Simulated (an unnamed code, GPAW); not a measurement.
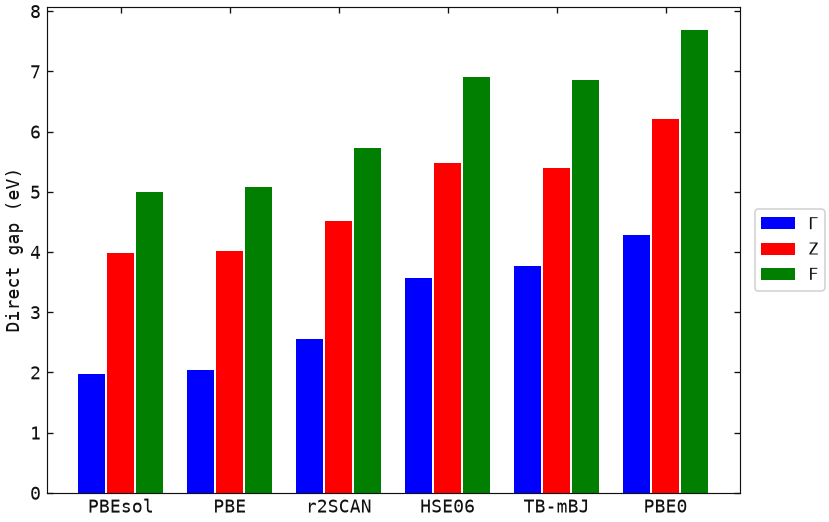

Direct gap at each named k point, by several methods on one cell of SnO$_{2}$, space group R-3m, 3 atoms in the primitive cell; a = 3.234 Å, c = 14.402 Å (hexagonal axes). All runs are without spin-orbit coupling and carry no moments. In reduced coordinates of the cell that was run, Z is (0.5, 0.5, 0.5) and F is (0.5, 0.5, 0). In some of the methods the smallest gap is indirect or lies off these points.

Q: Does HSE06 open these direct gaps by one amount over PBE?

A: The shifts are +1.52 eV at Γ, +1.45 eV at Z and +1.83 eV at F, and at points that aren't plotted +1.76 eV (L): over the named points that both runs hold, a spread of 0.38 eV on a mean of 1.64 eV, so one shift describes them only roughly.

Q: How do the methods rank at Γ?

A: From low to high: PBEsol 1.98, PBE 2.04, r2SCAN 2.55, HSE06 3.56, TB-mBJ 3.77, PBE0 4.28 eV.

```csv
method,program,Γ (eV),Z (eV),F (eV)
PBEsol,unnamed code,1.98,3.98,5.00
PBE,unnamed code,2.04,4.02,5.08
r2SCAN,unnamed code,2.55,4.52,5.73
HSE06,unnamed code,3.56,5.47,6.91
TB-mBJ,GPAW,3.77,5.40,6.85
PBE0,unnamed code,4.28,6.21,7.68
```

Settings. PBEsol: unnamed-code PAW, 10×10×10 k mesh, 420 eV cutoff, Fermi-Dirac smearing of 0.05 eV (unnamed code). PBE: unnamed-code PAW, 10×10×10 k mesh, 420 eV cutoff, Gaussian smearing of 0.013 eV (unnamed code). r2SCAN: unnamed-code PAW, 10×10×10 k mesh, 500 eV cutoff, Fermi-Dirac smearing of 0.05 eV (unnamed code). HSE06: unnamed-code PAW, 8×8×8 k mesh, 420 eV cutoff, Fermi-Dirac smearing of 0.05 eV (unnamed code). TB-mBJ: GPAW PAW data sets for LDA (gpaw-data 1.2.1), 6×6×6 k mesh, 800 eV cutoff, Fermi-Dirac smearing of 0.05 eV (GPAW). PBE0: unnamed-code PAW, 6×6×6 k mesh, 420 eV cutoff, Fermi-Dirac smearing of 0.05 eV (unnamed code).

These are six of the 7 methods that were run on this cell. The runs come from different programs and meshes, which adds differences of its own. The usual form of SnO2 is rutile. PBEsol, r2SCAN, HSE06, TB-mBJ and PBE0: the PAW data sets were made with another functional. LDA, GGA and most meta-GGA functionals understate gaps. TB-mBJ: this is a model potential built to give gaps, with no total energy. Over all k points computed the smallest gap is 1.87 eV in PBEsol, 1.94 eV in PBE, 2.43 eV in r2SCAN, 3.46 eV in HSE06 and 4.17 eV in PBE0, from the valence top at a point off the named ones to the conduction bottom at Γ. In reduced coordinates of the cell that was run, L is (0.5, 0, 0).

Wall times with 3 atoms in the input: PBE single point in the unnamed code, 3.9 s on 2 threads; PBEsol single point in the unnamed code, 5.5 s on one thread; r2SCAN single point in the unnamed code, 9.8 s on one thread; HSE06 band structure in the unnamed code, 1.9 min on one NVIDIA H100 GPU, with 2 threads. They ran on 1 to 2 threads of various AMD EPYC and Intel Xeon processors, plus one NVIDIA H100 GPU for one of the runs. Each time covers all that its run computed. The hosts were shared, so the times are rough. The unnamed code was a development build.
